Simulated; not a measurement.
SnSe2: several calculations on one system

### Relaxation

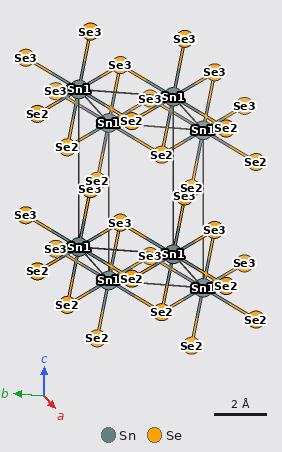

Crystalline SnSe$_{2}$ (set up in P-3m1), before the relaxation. A ball-and-stick model of the cell of the calculation, seen from a free direction.

Case: biaxial strain in the a-b plane of -2.0 %; c and atoms relaxed.

Level of theory: DFT r2SCAN, scalar-relativistic, plane waves, PAW.

Input file:
```yaml
crystal:
  lattice:
    - [3.7637491176, 0.0, 0.0]
    - [-1.8818745588, 3.2595023493, 0.0]
    - [0.0, 0.0, 6.60292777]
  atoms:
    - { symbol: Sn, position: [0.0, 0.0, 0.0] }
    - { symbol: Se, position: [0.6666666667, 0.3333333333, 0.7587693519] }
    - { symbol: Se, position: [0.3333333333, 0.6666666667, 0.2412306481] }
basis:
  ecutwfc: 500
kpoints:
  mp_grid: { grid: [12, 12, 4] }
hamiltonian:
  xc: r2scan
scf:
  occupations: { method: gaussian, width: 0.02 }
output:
  forces: true
  stress: true
  eigenvalues: true
relax:
  adjacent_minimum: "off"
  f_tol: 0.008
  max_steps: 40
  cell: { stress_tol: 0.015, fix: [a, b, gamma] }
```

Command:
```bash
dft run input.yaml --threads 1 --pin off --max-ram 2560MiB --backend cpu --events-out ev --progress --plain --runs-dir out
```

### Where does the relaxation end?

After 3 accepted moves (5 points after the start) the energy has fallen by 0.4 meV per cell of the calculation. Largest force component: 0.056 eV/Å at the start, 0.00029 eV/Å at the end. Pressure: 2.07 GPa at the start and 1.83 GPa at the end. The line search rejected the trial step at point 1 of the run, counted from 0. At 1 point the geometry stayed and the basis and grid were re-selected for the new cell (energy shift of less than 0.05 meV per cell of the calculation at most each time). The atoms keep their places relative to the cell (all moves are under 0.005 Å). The drawn cell changes as follows: a = b unchanged at 3.764 Å, c 6.603 → 6.634 Å (+0.5 %); the volume changes by +0.5 %. The space group stays P-3m1 (No. 164). The run took 97 s on 1 thread of Arm Neoverse V2, on a shared host, peak memory 0.66 GiB.

Limits of the set-up: without a dispersion correction the spacing of layers or molecules that only dispersion holds together is unreliable.

### Relaxation

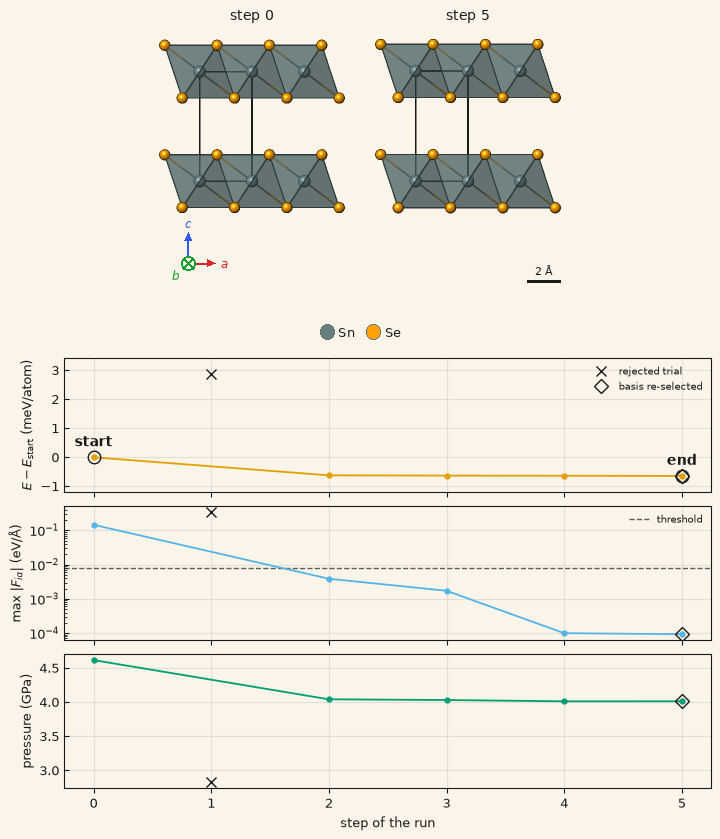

First and last geometry of a relaxation of solid SnSe2 (set up in P-3m1), with the history of the run. The picture is a polyhedral view of the cell of the calculation, repeated 2 × 1 × 1 with one cell outlined, seen along the b axis.

Case: biaxial strain in the a-b plane of -4.0 %; c and atoms relaxed.

Computed with DFT r2SCAN, scalar-relativistic, plane waves, PAW.

The input:
```yaml
crystal:
  lattice:
    - [3.6869379112, 0.0, 0.0]
    - [-1.8434689556, 3.1929818932, 0.0]
    - [0.0, 0.0, 6.6812233562]
  atoms:
    - { symbol: Sn, position: [0.0, 0.0, 0.0] }
    - { symbol: Se, position: [0.6666666667, 0.3333333333, 0.7590608813] }
    - { symbol: Se, position: [0.3333333333, 0.6666666667, 0.2409391187] }
basis:
  ecutwfc: 500
kpoints:
  mp_grid: { grid: [12, 12, 4] }
hamiltonian:
  xc: r2scan
scf:
  occupations: { method: gaussian, width: 0.02 }
output:
  forces: true
  stress: true
  eigenvalues: true
relax:
  adjacent_minimum: "off"
  f_tol: 0.008
  max_steps: 40
  cell: { stress_tol: 0.015, fix: [a, b, gamma] }
```

Run as
```bash
dft run input.yaml --threads 1 --pin off --max-ram 2560MiB --backend cpu --events-out ev --progress --plain --runs-dir out
```

> Read the history and describe the run.

It converged. The energy falls by 0.6 meV per atom in 3 accepted moves (5 points after the start). The largest force component goes from 0.14 to under 0.0001 eV/Å. The pressure goes from 4.62 to 4.01 GPa. The line search rejected the trial step at point 1 of the run, counted from 0. The SCF was repeated once at an unchanged geometry on a basis and grid sized afresh for the cell, which shifted the energy by less than 0.05 meV per atom at most. The atoms keep their places relative to the cell (all moves are under 0.005 Å). Cell: a = b unchanged at 3.687 Å, c 6.681 → 6.722 Å (+0.6 %). Volume +0.6 %. Near-neighbour distances that change, for instance: Sn1–Se2 2.669 → 2.676 Å. The space group stays P-3m1 (No. 164).

Limits of the set-up: without a dispersion correction the spacing of layers or molecules that only dispersion holds together is unreliable.

### Series

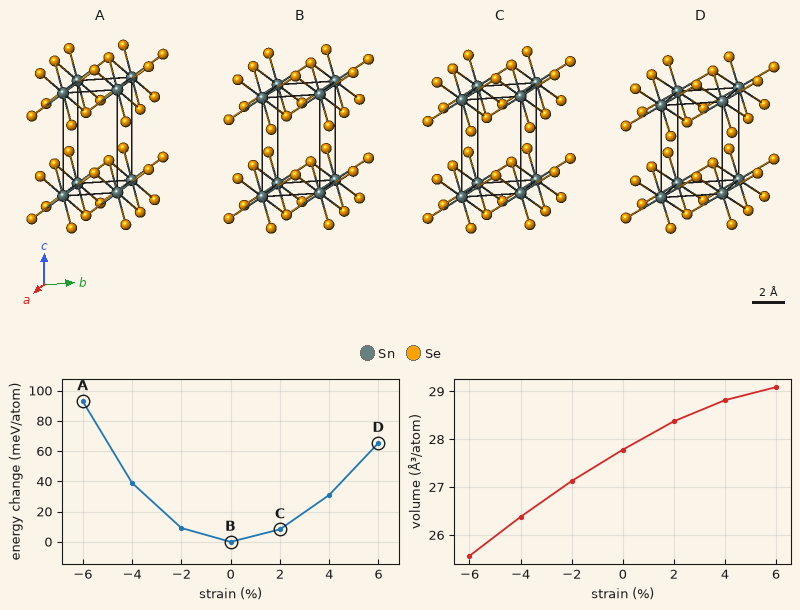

Members of a series of calculations on crystalline SnSe2 (set up in P-3m1), marked on the first curve. The picture is a ball-and-stick view of the cell of the calculation, seen slightly off an axis.

The calculation used DFT r2SCAN, scalar-relativistic, plane waves, PAW. Set-up: plane-wave cutoff 500 eV; k-point mesh 12 × 12 × 4; occupations gaussian; smearing width 0.02 eV; no spin polarisation.

Question: Which kind of strain is it, and how does the structure respond?

Answer: Biaxial strain in the a–b plane, c and atoms relaxed. A (strain −6.0 %): energy change 93.0 meV/atom, volume 25.56 Å³ per atom. B (strain 0.0 %): energy change 0.0 meV/atom, volume 27.78 Å³ per atom. C (strain 2.0 %): energy change 8.2 meV/atom, volume 28.38 Å³ per atom. D (strain 6.0 %): energy change 65.4 meV/atom, volume 29.09 Å³ per atom. The rest compares A with D. Cell: a = b 3.610 → 4.071 Å (+12.8 %), c 6.795 → 6.080 Å (−10.5 %). Volume +13.8 %. Among the bonded contacts that change: Se–Sn 2.656 → 2.787 Å.

Limits of the set-up: without a dispersion correction the spacing of layers or molecules that only dispersion holds together is unreliable.
